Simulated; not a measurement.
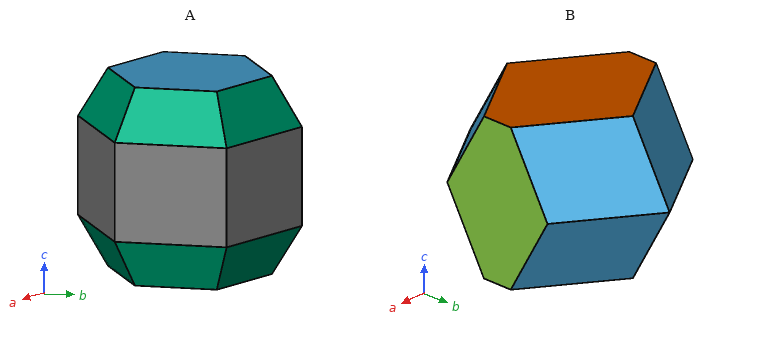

BFDH (Bravais–Friedel–Donnay–Harker) growth shapes, computed from the cell and space group alone: each face lies at a distance from the centre proportional to 1/d(hkl), with d taken for the first order that the space group does not extinguish. The rule ignores bonding, solvent and kinetics. Forms under 0.4 % of the area are left out.

1. Cl: space group Cmce (No. 64), a = 8.044 Å, b = 5.324 Å, c = 9.335 Å, α = 90.00°, β = 90.00°, γ = 90.00°; the geometry relaxed with the program, DFT, RPBE, plane waves (420 eV) with PAW, scalar-relativistic
2. Au: space group P6_3/mmc (No. 194), a = 2.864 Å, b = 2.864 Å, c = 4.790 Å, α = 90.00°, β = 90.00°, γ = 120.00°; coordinates from a relaxation with the program, DFT, PBEsol, plane waves (420 eV) with PAW, scalar-relativistic; the starting structure was generated, so it need not be a known form of this composition

Question: Match each shape to its cell.

Answer: 1 is B (12 faces; forms {111}, {002}, {200}); 2 is A (20 faces; forms {100}, {101}, {002}).

Wall time of the runs: RPBE relaxation (4 atoms), 15 s on 2 threads of Arm Neoverse V1; PBEsol relaxation (2 atoms), 17 s on 2 threads of Intel Xeon Platinum 8259CL (Skylake/Cascade Lake). This isn't a like-for-like benchmark. The hosts were shared, and the program was a development build.
